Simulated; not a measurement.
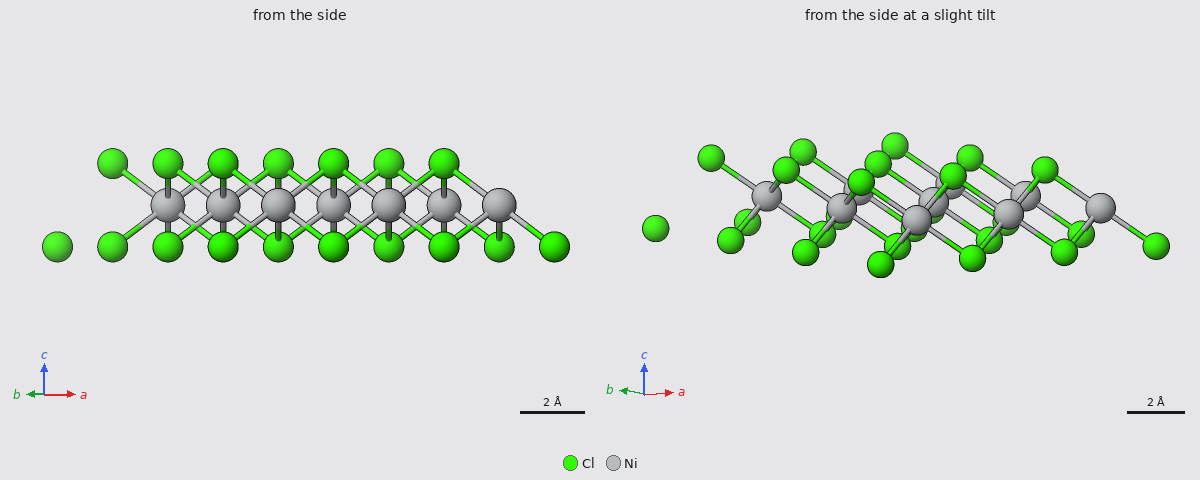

A ball-and-stick picture of a periodic sheet, seen from the side and from the side at a slight tilt. The surface normal points up in side views; the vacuum is left out. 3×3 cells are drawn in the plane, with atoms at the edges repeated.

The cell holds 1 Ni, 2 Cl.

Give the termination of both faces.

The top face ends in Cl, the bottom face in Cl. The two faces are alike.

What is the slab's thickness, atom centre to atom centre?

About 2.6 Å from the lowest to the highest atom.

Go down through the slab and list the planes.

Three planes: Cl / Ni / Cl.

Describe the bonding.

Each Cl has three Ni in a trigonal pyramidal arrangement at about 2.4 Å. About every Ni there are six Cl in an octahedral arrangement at about 2.4 Å. The contacts within bonding distance build NiCl2 layers parallel to the surface.

Starting structure: a structure based on an entry of the Crystallography Open Database, from which a slab or single sheet was cut. The cell was then strained or its atoms displaced on purpose. The atoms were relaxed in a fixed cell with DFT PBE+D3(BJ), scalar-relativistic, plane waves, PAW.

The PBE+D3(BJ) relaxation behind this (3 atoms in its input) took 2.3 min of wall time on 2 threads (processor not recorded). Command: `dft run input.yaml --threads 2 --pin off --max-ram 6144MiB --backend cpu --events-out ev --progress --plain --runs-dir out`. The program was a development build.
